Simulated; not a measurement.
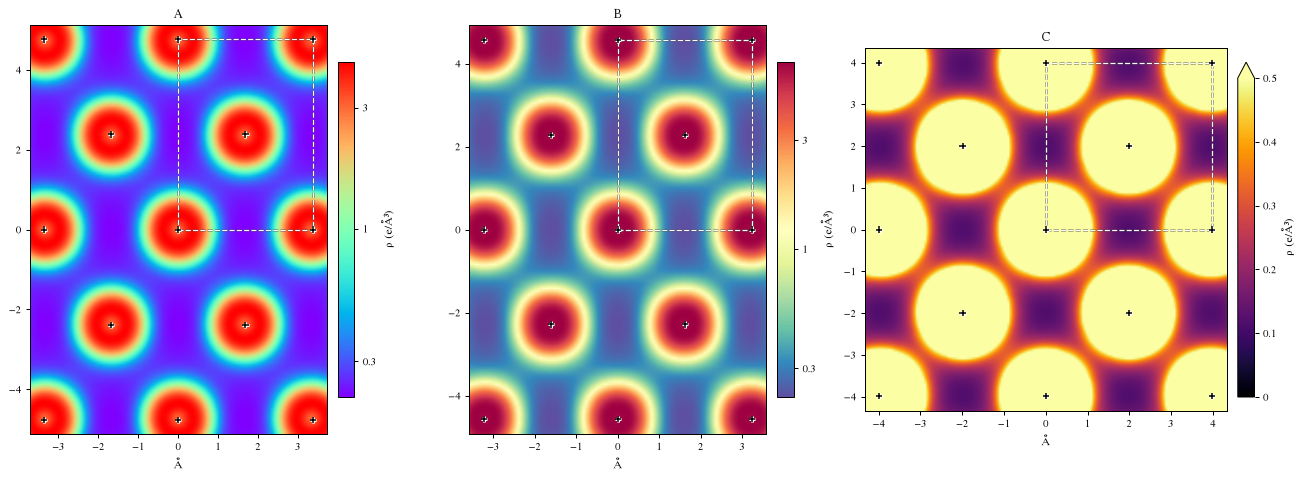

The valence charge density (pseudo) of 3 systems, each on a plane through atoms (crosses mark nuclei in the plane).

Method: Kohn-Sham DFT of a periodic cell, PBE0, built-in PAW.

System 1: Mo, the (011̄) plane of the conventional cell. Space group Im-3m; a cell that goes back to a database of computed crystals (as listed there, or changed since), not necessarily the ambient phase; computed pressure about −20 GPa in this cell.

System 2: Au, the (001) plane of the conventional cell. Space group Fm-3m; computed pressure about 23 GPa in this cell.

```
Au
1.0
     3.98692    0.00000    0.00000
     0.00000    3.98692    0.00000
     0.00000    0.00000    3.98692
Au
4
Direct
  0.00000 0.00000 0.00000
  0.50000 0.50000 0.00000
  0.50000 0.00000 0.50000
  0.00000 0.50000 0.50000
```

System 3: Ta, the (101̄) plane of the conventional cell. Space group Im-3m; computed pressure about −8 GPa in this cell.

> Match each panel to its system.

Panel A is system 3, Ta: the plane holds Ta. Ta–Ta (2.92 Å): ρ is about 0.28 e/Å³ halfway. Panel B is system 1, Mo: the plane holds Mo. Mo–Mo (2.80 Å): ρ at the midpoint is about 0.35 e/Å³. Panel C is system 2, Au: the plane holds Au. Au–Au (2.82 Å): ρ is about 0.31 e/Å³ halfway.

Time and hardware: 3 timed runs behind this (PBE0 single point) took 11 to 16 s of wall time each, on one NVIDIA H100 GPU, with 2 threads of AMD EPYC 7R13 (Zen 3). The hosts were shared, so the times are rough. The program was a development build.
